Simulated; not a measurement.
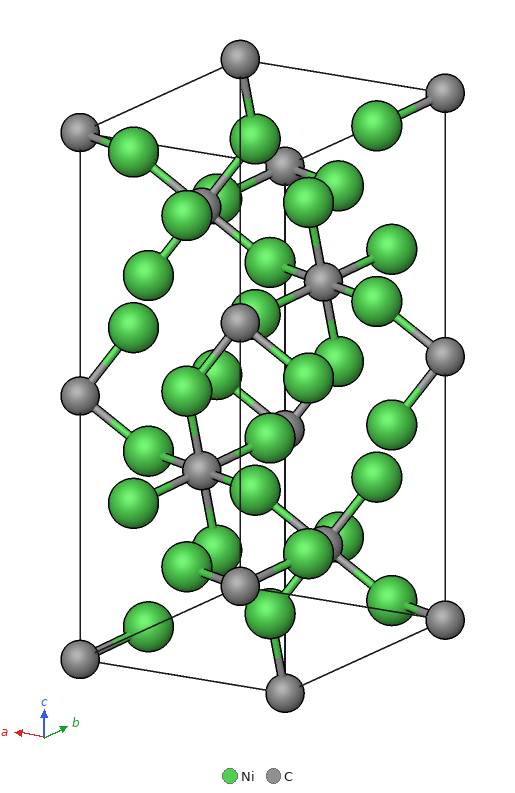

Drawn in the ball-and-stick manner and seen from a general direction. Thin lines show the conventional unit cell, with boundary atoms drawn in all their periodic places.

The composition is Ni3C.

Question: What lies around Ni?

Answer: Two C in a bent arrangement. Some metal-metal contacts may not be counted.

Question: Which atoms are bonded to C?

Answer: Six Ni in an octahedral arrangement.

Question: What kind of network do the bonds form?

Answer: The bonds build a three-dimensional framework.

Provenance: a structure as deposited in the Crystallography Open Database. Earlier steps of the study may have refined or changed the cell and positions. It went into a calculation with the program.

Timing: the run behind this (8 atoms in its input) took 47 s on 2 threads (processor not recorded). The program was a development build.
